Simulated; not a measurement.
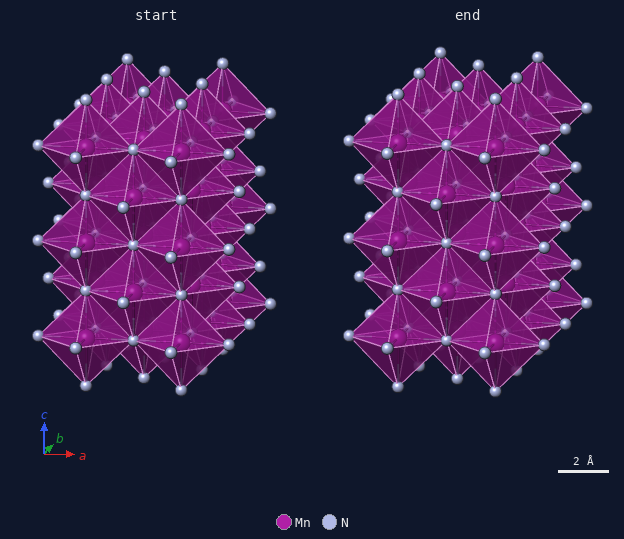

The structure of crystalline MnN (a generated structure, set up in Fm-3m) (coarse preliminary run) before (left) and after (right) a relaxation, at one scale.

A polyhedral model of the conventional cell (4 times the calculation's cell), repeated 1 × 2 × 2 with one cell outlined, seen slightly off an axis. Lengths and directions refer to the drawn axes.

Case: Ti → Mn on all its sites, cell and atoms relaxed.

Computed with DFT PBEsol, scalar-relativistic, plane waves, PAW.

Input file:
```yaml
crystal:
  lattice:
    - [0.0, 1.9753290074, 1.9753290074]
    - [1.9753290074, 0.0, 1.9753290074]
    - [1.9753290074, 1.9753290074, 0.0]
  atoms:
    - { symbol: Mn, position: [0.0, 0.0, 0.0], spin: 2.26 }
    - { symbol: "N", position: [0.5, 0.5, 0.5] }
basis:
  ecutwfc: 420
kpoints:
  mp_grid: { grid: [8, 8, 8] }
hamiltonian:
  xc: pbesol
scf:
  occupations: { method: gaussian, width: 0.1 }
output:
  forces: true
  stress: true
  eigenvalues: true
  populations: true
magnetization:
  spin_polarized: true
relax:
  adjacent_minimum: "off"
  f_tol: 0.05
  max_steps: 60
  cell: { stress_tol: 0.5 }
```

What changed between the two?

Answer. The energy falls by 33.3 meV per atom in 3 accepted moves (5 points after the start). All forces vanish by symmetry, so only the cell relaxes. The pressure goes from 20.46 to 0.07 GPa. At 2 points the geometry stayed and the basis and grid were re-selected for the new cell (energy shift of 2.7 meV per atom at most each time). The atoms keep their places relative to the cell (all moves are under 0.005 Å). Cell: a = b = c 3.951 → 4.041 Å (+2.3 %). Volume +7.1 %. Near-neighbour distances that change, for instance: Mn1–N2 1.975 → 2.021 Å. The space group stays Fm-3m (No. 225).

Cost: the PBEsol cell relaxation behind this (2 atoms in its input) took 15 s of wall time on one thread (processor not recorded). The program was a development build.
